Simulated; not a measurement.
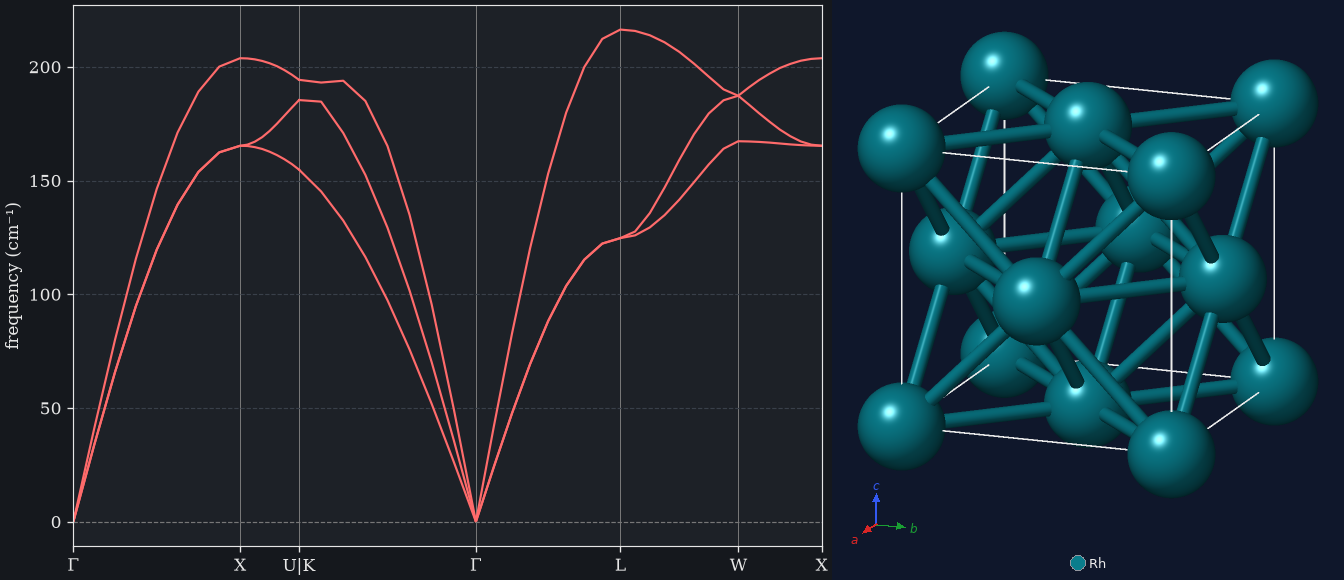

The plot gives the computed phonon dispersion along Γ–X–U|K–Γ–L–W–X for Rh, space group Fm-3m (No. 225). Imaginary frequencies are drawn as negative. The conventional cell is drawn beside the plot.

Starting cell:
```
CELL_PARAMETERS angstrom
0.00000 1.93025 1.93025
1.93025 0.00000 1.93025
1.93025 1.93025 0.00000
ATOMIC_POSITIONS crystal
Rh 0.00000 0.00000 0.00000
```

How it was computed, with an electronic-structure code: harmonic phonon frequencies at points of high symmetry, interpolated from the force constants of a q mesh with the long-range term in polar insulators, imaginary frequencies are negative; plane waves with PAW datasets, Γ-centred k mesh. Level: PBE, no spin polarisation.

wave cutoff 420 eV; k mesh 20×20×20; occupations Fermi–Dirac; smearing width 0.15 eV; volume relative to the relaxed cell 1.02; phonon method linear response; q mesh 2×2×2.

This calculation gives: highest frequency on the path 216.4 cm⁻¹ and lowest frequency at U 154.8 cm⁻¹.

Now the cell is compressed by 2.0 % in volume, to 14.10 Å³/atom. Predict the effect.

The highest frequency on the path rises from 216.4 to 229.4 cm⁻¹ (+6.0 %) and the lowest frequency at U rises from 154.8 to 161.9 cm⁻¹ (+4.6 %). The shift of the highest frequency on the path amounts to a Grüneisen parameter of 2.95.

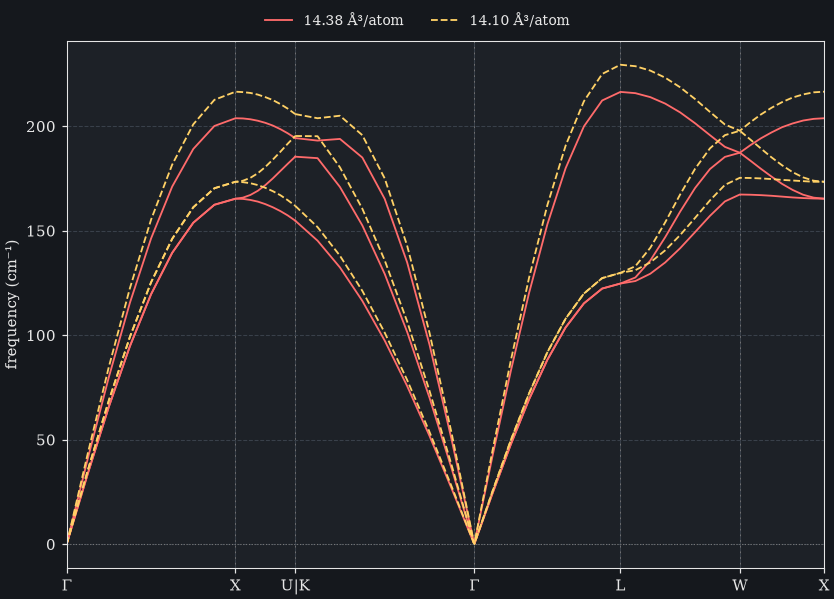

The two results together.

For both, limits of the calculation: metal sensitive to the k mesh.

Timing: of two timed runs behind this (PBE phonon), the shorter took 48 s of wall time and the longer 52 s, on one thread of Intel Xeon 6975P-C (Granite Rapids). Launch command: `dft run input.yaml --threads 1 --pin off --max-ram 3072MiB --backend cpu --events-out ev --progress --plain --runs-dir out`. The hosts were shared, so the times are rough. The program was a development build.
